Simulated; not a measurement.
**Band-structure calculation of ZrO2 (part 1 of 2)**

ZrO2 (Pca2₁, 12 atoms in the cell), computed with DFT, PBE with spin-orbit coupling, plane waves, PAW.

The structure derives from a Materials Project entry. The geometry comes from this level: r2SCAN. Figures and captions count atoms from 1; the log counts them from 0 in places.

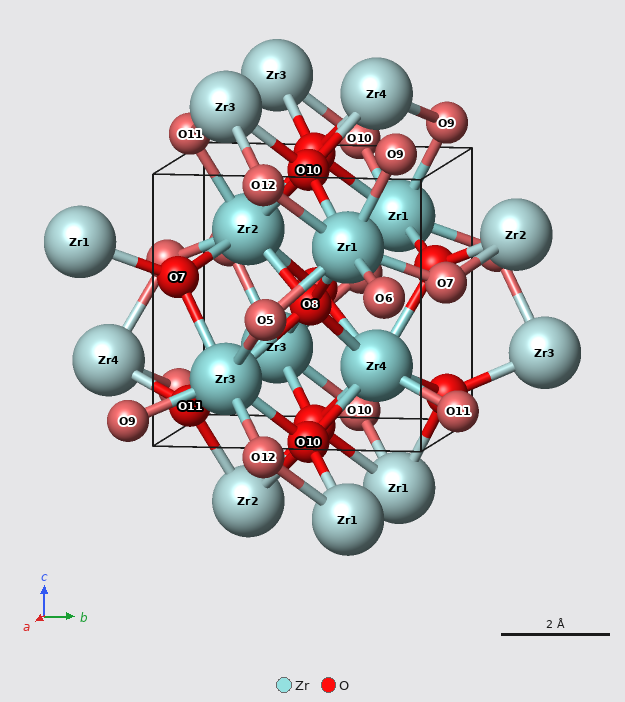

Fig. 1: The input geometry (ball-and-stick view of the cell of the calculation, seen slightly off an axis; neighbours outside the cell are drawn fainter; atoms are numbered from 1 in the order of the input). An atom can appear more than once, as a periodic image. Near neighbours in the periodic cell (some may lie outside the picture): Zr has 7 O at 2.04 to 2.27 Å; O has 4 Zr at 2.13 to 2.27 Å; O has 3 Zr at 2.04 to 2.16 Å.

The input:
```yaml
crystal:
  lattice:
    - [5.2866396954, 0.0, 0.0]
    - [0.0, 5.0726930689, 0.0]
    - [0.0, 0.0, 5.0980391022]
  atoms:
    - { symbol: Zr, position: [0.030564308, 0.733528463, 0.7487940004] }
    - { symbol: Zr, position: [0.530564308, 0.266471537, 0.7487940004] }
    - { symbol: Zr, position: [0.969435692, 0.266471537, 0.2487940004] }
    - { symbol: Zr, position: [0.469435692, 0.733528463, 0.2487940004] }
    - { symbol: O, position: [0.2294302861, 0.4636302841, 0.5000218919] }
    - { symbol: O, position: [0.3658887477, 0.9322155782, 0.6071850976] }
    - { symbol: O, position: [0.8658887477, 0.0677844218, 0.6071850976] }
    - { symbol: O, position: [0.7294302861, 0.5363697159, 0.5000218919] }
    - { symbol: O, position: [0.1341112523, 0.9322155782, 0.1071850976] }
    - { symbol: O, position: [0.7705697139, 0.5363697159, 2.18919e-05] }
    - { symbol: O, position: [0.6341112523, 0.0677844218, 0.1071850976] }
    - { symbol: O, position: [0.2705697139, 0.4636302841, 2.18919e-05] }
kpoints:
  mp_grid: { grid: [6, 6, 6] }
  band_path:
    path:
      - [0.0, 0.0, 0.0]
      - [0.5, 0.0, 0.0]
      - [0.5, 0.5, 0.0]
      - [0.0, 0.5, 0.0]
      - [0.0, 0.0, 0.5]
      - [0.5, 0.0, 0.5]
      - [0.5, 0.5, 0.5]
      - [0.0, 0.5, 0.5]
      - [0.0, -0.005208, 0.0]
      - [0.05, 0.5, 0.0]
    npoints: 1
hamiltonian:
  xc: pbe
scf:
  occupations: { method: fixed }
  n_extra_bands: 14
magnetization:
  noncollinear: true
  spin_orbit: true
output:
  forces: true
  stress: true
  eigenvalues: true
  write_density: true
  write_potential: true
  elf: true
  volumetric_format: npy
```

Machine: 1 × NVIDIA H100 80GB HBM3, 2 threads of AMD EPYC (Zen 3), 1656 GiB of memory available, shared host.

Output:
```
scf.n_extra_bands = 14 over 96 filled bands (N_el = 96.0): the run solves 110 bands
Engine: dft, x86_64-unknown-linux-gnu
Pseudopotentials: kind: paw_fr
Pseudopotential: Zr, paw_fr, valence charge 12, recommended cutoff 420 eV (normal), Zr.paw#standard-fr
Pseudopotential: O, paw_fr, valence charge 6, recommended cutoff 420 eV (normal), O.paw#standard-fr
Functional definition: PBE
  parameter kappa = 0.804
  parameter beta = 0.06672455060314922
  exchange = pbe_x(kappa = kappa, mu = beta*pi^2/3)
  correlation = pbe_c(beta = beta)
non-collinear run that drives no moment, with spin-orbit: no starting moment large enough to seed its density (crystal.atoms[].spin), no starting occupations that ask for one, no magnetisation constraint and no magnetic field, so the semilocal B_xc is pinned to zero
Crystal: 12 atoms, lattice volume = 136.717 Å³
Basis set: ecut = 420 eV, 2649 PW (Γ), exchange–correlation on 72×72×72 points (8 copies of the dense FFT grid, shifted against one another)
Bands: 110, of which v1, the nominal top of the filled ones, is band 96 counted from 1 (95 counted from 0)
Symmetry: 4 space group operations + 4 with time reversal
Magnetic group: BNS 29.100 (UNI 198), of the structure as read, at distance tolerance 5.2e-5 Å
k-points: 64 of 216 (time reversal used)
Projection manifold: j_resolved (fully-relativistic pseudo-atomic orbitals)
Non-local potential: Zr, projectors of the file, l = 0: 3, l = 1: 4, l = 2: 4, l = 3: 4
Non-local potential: O, projectors of the file, l = 0: 2, l = 1: 4, l = 2: 2
PAW form: soft (Blöchl's): semilocal exchange-correlation on the pseudo side does not see the compensation charge
PAW one-centre angular grid: Zr, 590 points (default); XC on 64 Gauss nodes
PAW one-centre angular grid: O, 110 points (default); XC on 64 Gauss nodes
Initial density: superposition of atomic densities (chi_scale 0.1, normalization cell, long waves kept (reshape's long-wave potential 0.01 eV rms))
Initial wavefunctions: pseudopotential atomic-orbital guess
Functional: x = pbe(κ = 0.804, μ = 0.2195149727645171), c = pbe(β = 0.06672455060314922)
SCF iter   1: F=—  HF=-21299.662656 eV  |F-HF|=—  |Δ(HF+E_count)|=         —  Δρ=5.71e-2  dr2=4.16e0  dr2_m=0.00e0 (ungated)  ethr=3.10e-3  |M|=0.00e0 ∫|m|=0.00e0 μB  |m|>n=0.0e0 m-floor=0.0e0 τ_xc=0.0e0  β_m=0.30  ⟨swp⟩=3.2  Hψ=29190  notcnv=0  defer=453
preconditioner: auto → Resta (q_TF=auto, 2.572 Å⁻¹)  ε∞=4.4  [insulator: Δε(μ)=3.990 eV  Ē_g=16.247 eV  n_scr=32 (ndim 8)  ℏωp=29.8 eV  f_vac=0.000  ε∞_Penn≈4.4]
spin=Noncollinear: Resta preconditioning applied to the charge; magnetization (m_x, m_y, m_z) channels mix plain (no charge-response kernel on spin).
SCF iter   2: F=—  HF=-21299.285058 eV  |F-HF|=—  |Δ(HF+E_count)|=   3.78e-1  Δρ=4.01e-2  dr2=1.81e0  dr2_m=0.00e0 (ungated)  ethr=3.10e-3  |M|=0.00e0 ∫|m|=0.00e0 μB  |m|>n=0.0e0 m-floor=0.0e0 τ_xc=0.0e0  β_m=0.53  ⟨swp⟩=2.9  Hψ=12222  notcnv=0  defer=554
SCF iter   3: F=—  HF=-21299.220691 eV  |F-HF|=—  |Δ(HF+E_count)|=   6.44e-2  Δρ=1.40e-2  dr2=2.89e-1  dr2_m=0.00e0 (ungated)  ethr=1.88e-3  |M|=0.00e0 ∫|m|=0.00e0 μB  |m|>n=0.0e0 m-floor=0.0e0 τ_xc=0.0e0  β_m=0.59  ⟨swp⟩=3.0  Hψ=13174  notcnv=0  defer=480
SCF iter   4: F=—  HF=-21299.237658 eV  |F-HF|=—  |Δ(HF+E_count)|=   1.70e-2  Δρ=3.49e-3  dr2=1.26e-2  dr2_m=0.00e0 (ungated)  ethr=3.01e-4  |M|=0.00e0 ∫|m|=0.00e0 μB  |m|>n=0.0e0 m-floor=0.0e0 τ_xc=0.0e0  β_m=0.79  ⟨swp⟩=2.0  Hψ=10449  notcnv=0  defer=619
SCF iter   5: F=—  HF=-21299.248537 eV  |F-HF|=—  |Δ(HF+E_count)|=   1.09e-2  Δρ=1.25e-3  dr2=1.79e-3  dr2_m=0.00e0 (ungated)  ethr=1.31e-5  |M|=0.00e0 ∫|m|=0.00e0 μB  |m|>n=0.0e0 m-floor=0.0e0 τ_xc=0.0e0  β_m=0.77  ⟨swp⟩=3.0  Hψ=11212  notcnv=0  defer=638
SCF iter   6: F=—  HF=-21299.248729 eV  |F-HF|=—  |Δ(HF+E_count)|=   1.91e-4  Δρ=5.98e-4  dr2=4.32e-4  dr2_m=0.00e0 (ungated)  ethr=1.86e-6  |M|=0.00e0 ∫|m|=0.00e0 μB  |m|>n=0.0e0 m-floor=0.0e0 τ_xc=0.0e0  β_m=0.77  ⟨swp⟩=2.0  Hψ=10960  notcnv=0  defer=640
SCF iter   7: F=—  HF=-21299.248625 eV  |F-HF|=—  |Δ(HF+E_count)|=   1.04e-4  Δρ=1.57e-4  dr2=2.86e-5  dr2_m=0.00e0 (ungated)  ethr=4.50e-7  |M|=0.00e0 ∫|m|=0.00e0 μB  |m|>n=0.0e0 m-floor=0.0e0 τ_xc=0.0e0  β_m=0.89  ⟨swp⟩=2.0  Hψ=9712  notcnv=0  defer=433
SCF iter   8: F=—  HF=-21299.248989 eV  |F-HF|=—  |Δ(HF+E_count)|=   3.64e-4  Δρ=2.46e-5  dr2=7.31e-7  dr2_m=0.00e0 (ungated)  ethr=2.98e-8  |M|=0.00e0 ∫|m|=0.00e0 μB  |m|>n=0.0e0 m-floor=0.0e0 τ_xc=0.0e0  β_m=0.94  ⟨swp⟩=2.0  Hψ=11034  notcnv=0  defer=426
SCF iter   9: F=-21299.248990 eV  HF=-21299.248990 eV  |F-HF|=1.59e-8  |Δ(HF+E_count)|=   9.26e-7  Δρ=3.37e-6  dr2=1.60e-8  dr2_m=0.00e0 (ungated)  ethr=1.04e-10  |M|=0.00e0 ∫|m|=0.00e0 μB  |m|>n=0.0e0 m-floor=0.0e0 τ_xc=0.0e0  ⟨swp⟩=18.1  Hψ=57939  notcnv=0
SCF 1 converged in 9 iterations: F = -21299.248990 eV  dr2 = 1.60e-8
  greatest PAW one-centre occupation: 0.995 electrons in one spin orbital (limit 2), on the Zr atom at site 3 (counted from 0), in its partial waves of l = 0
```

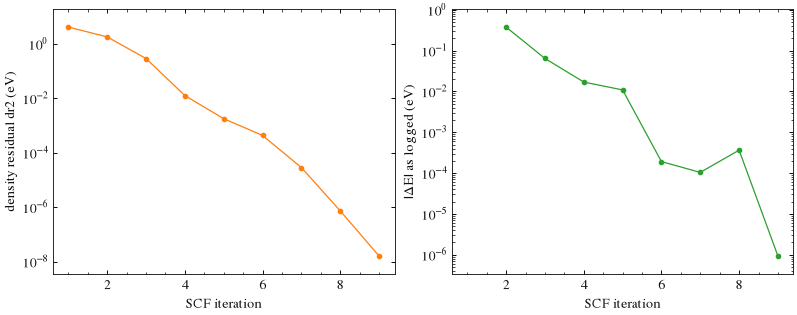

Fig. 2: Convergence of the self-consistent field: density residual dr2 and size of the energy change against the SCF iteration. The residual falls at every step.

```
NSCF: frozen V_eff on 10 k-points
SCF converged after 9 iterations
Magnetization: |M| = 0.0000 μB,  M = (+0.0000, +0.0000, +0.0000) μB
Absolute magnetization: 0.0000 μB (∫|m|)
  site 0: m = (+0.0000, +0.0000, +0.0000) μB, |m| = 0.0000 μB  (R = 0.84 Å)
  site 1: m = (+0.0000, +0.0000, +0.0000) μB, |m| = 0.0000 μB  (R = 0.84 Å)
  site 2: m = (+0.0000, +0.0000, +0.0000) μB, |m| = 0.0000 μB  (R = 0.84 Å)
  site 3: m = (+0.0000, +0.0000, +0.0000) μB, |m| = 0.0000 μB  (R = 0.84 Å)
  site 4: m = (+0.0000, +0.0000, +0.0000) μB, |m| = 0.0000 μB  (R = 0.88 Å)
  site 5: m = (+0.0000, +0.0000, +0.0000) μB, |m| = 0.0000 μB  (R = 0.84 Å)
  site 6: m = (+0.0000, +0.0000, +0.0000) μB, |m| = 0.0000 μB  (R = 0.84 Å)
  site 7: m = (+0.0000, +0.0000, +0.0000) μB, |m| = 0.0000 μB  (R = 0.88 Å)
  site 8: m = (+0.0000, +0.0000, +0.0000) μB, |m| = 0.0000 μB  (R = 0.84 Å)
  site 9: m = (+0.0000, +0.0000, +0.0000) μB, |m| = 0.0000 μB  (R = 0.88 Å)
  site 10: m = (+0.0000, +0.0000, +0.0000) μB, |m| = 0.0000 μB  (R = 0.84 Å)
  site 11: m = (+0.0000, +0.0000, +0.0000) μB, |m| = 0.0000 μB  (R = 0.88 Å)
Free energy (F): -21299.248990 eV
Harris-Foulkes:  -21299.248990 eV  (|F-HF|=1.59e-8)
Internal energy: -21299.248990 eV  (E = F + TS)
E sigma→0 (E₀):  -21299.248990 eV
Fermi energy:    11.093007 eV
--- Per-component energies (eV) ---
  E_band       = -311.311316
  E_kinetic    = 2749.515700
  E_local      = -4760.503833  (includes V_loc(G=0)·N_el)
  E_nonlocal   = 686.046597
  E_hartree    = 1572.296501
  E_xc         = -1246.965642
  E_vxc        = -1530.073820  (∫ρ·V_xc dr)
  E_paw        = -13079.185437  (= ΣΔE_a)
  E_vpaw       = -600.910720  (= ΣTr[D̂ρ^β])
  E_aug_tail   = 0.019894  (compensation charges beyond the density's cutoff)
  E_ewald      = -7220.472769
  E_smearing   = -0.000000  (= −TS)
  E_closure    = -0.000000  (closes the sum)
  Σ components = -21299.248990   (vs F -21299.248990, Δ=0.00e0)
--- Forces (eV/Å), atoms counted from 1 ---
  atom   1  Zr     0.00569510    -0.00343805    -0.03476123
  atom   2  Zr     0.00569510     0.00343805    -0.03476123
  atom   3  Zr    -0.00569510     0.00343805    -0.03476123
  atom   4  Zr    -0.00569510    -0.00343805    -0.03476123
  atom   5  O      0.00594459    -0.02501837     0.03020281
  atom   6  O      0.01036353    -0.00100151     0.00457145
  atom   7  O      0.01036353     0.00100151     0.00457145
  atom   8  O      0.00594459     0.02501837     0.03020281
  atom   9  O     -0.01036353    -0.00100151     0.00457145
  atom  10  O     -0.00594459     0.02501837     0.03020281
  atom  11  O     -0.01036353     0.00100151     0.00457145
  atom  12  O     -0.00594459    -0.02501837     0.03020281
  max |Σ_I F_I| component: 5.21e-5 eV/Å
--- Stress (GPa, compression-positive) ---
        3.743845      -0.000000      -0.000000
       -0.000000       3.691351       0.000000
       -0.000000       0.000000       3.625148
  P = ⅓ Tr σ = 3.6868 GPa (36.868 kbar)
--- Band table (eV; the first three rows and the last of 64) ---
  k-point 0: bands = ["-36.5065", "-36.5065", "-36.4479", "-36.4479", "-36.4463", "-36.4463", "-36.4429", "-36.4429", "-15.9765", "-15.9765", "-15.9242", "-15.9242", "-15.9036", "-15.9036", "-15.6059", "-15.6059", "-14.4103", "-14.4103", "-14.4037", "-14.4037", "-14.3524", "-14.3524", "-14.0846", "-14.0846", "-14.0264", "-14.0264", "-14.0047", "-14.0047", "-13.8414", "-13.8414", "-13.8199", "-13.8199", "-6.5975", "-6.5975", "-5.5009", "-5.5009", "-5.3532", "-5.3532", "-5.3422", "-5.3422", "-4.6753", "-4.6753", "-4.6001", "-4.6001", "-4.5641", "-4.5641", "-4.3680", "-4.3680", "5.9574", "5.9574", "6.0750", "6.0750", "6.1856", "6.1856", "6.5397", "6.5397", "6.7450", "6.7450", "6.7870", "6.7870", "8.1089", "8.1089", "8.1529", "8.1529", "8.2459", "8.2459", "8.3335", "8.3335", "8.6825", "8.6825", "8.8244", "8.8244", "9.1078", "9.1078", "9.1258", "9.1258", "9.2453", "9.2453", "9.5951", "9.5951", "9.6451", "9.6451", "9.9143", "9.9143", "10.0394", "10.0394", "10.1801", "10.1801", "10.3341", "10.3341", "10.8351", "10.8351", "10.9757", "10.9757", "11.0930", "11.0930", "15.4969", "15.4969", "15.5290", "15.5290", "15.7312", "15.7312", "16.0035", "16.0035", "16.0572", "16.0572", "16.3227", "16.3227", "16.5015", "16.5015"]
  k-point 1: bands = ["-36.5022", "-36.5022", "-36.4478", "-36.4478", "-36.4471", "-36.4471", "-36.4464", "-36.4464", "-15.9648", "-15.9648", "-15.9244", "-15.9244", "-15.8872", "-15.8872", "-15.6273", "-15.6273", "-14.4221", "-14.4221", "-14.3841", "-14.3841", "-14.3156", "-14.3156", "-14.1051", "-14.1051", "-14.0354", "-14.0354", "-13.9978", "-13.9978", "-13.8675", "-13.8675", "-13.8474", "-13.8474", "-6.4770", "-6.4770", "-5.4862", "-5.4862", "-5.3559", "-5.3559", "-5.3213", "-5.3213", "-4.7321", "-4.7321", "-4.6282", "-4.6282", "-4.5693", "-4.5693", "-4.4152", "-4.4152", "6.0812", "6.0812", "6.0997", "6.0997", "6.2748", "6.2748", "6.6039", "6.6039", "6.8042", "6.8042", "7.0672", "7.0672", "7.9300", "7.9300", "8.0189", "8.0189", "8.1621", "8.1621", "8.3008", "8.3008", "8.5136", "8.5136", "8.8841", "8.8841", "8.9580", "8.9580", "9.0874", "9.0874", "9.1392", "9.1392", "9.6634", "9.6634", "9.7522", "9.7522", "9.8764", "9.8764", "10.0958", "10.0958", "10.1618", "10.1618", "10.2183", "10.2183", "10.7900", "10.7900", "10.9341", "10.9341", "11.0235", "11.0235", "15.3446", "15.3446", "15.5230", "15.5230", "15.7305", "15.7305", "15.9695", "15.9695", "16.1490", "16.1490", "16.3902", "16.3902", "16.4987", "16.4987"]
```

The run behind this (12 atoms in its input) needed 14 s on one NVIDIA H100 GPU, with 2 threads of AMD EPYC 7R13 (Zen 3). The machine was shared, so the time is rough. The program was a development build.
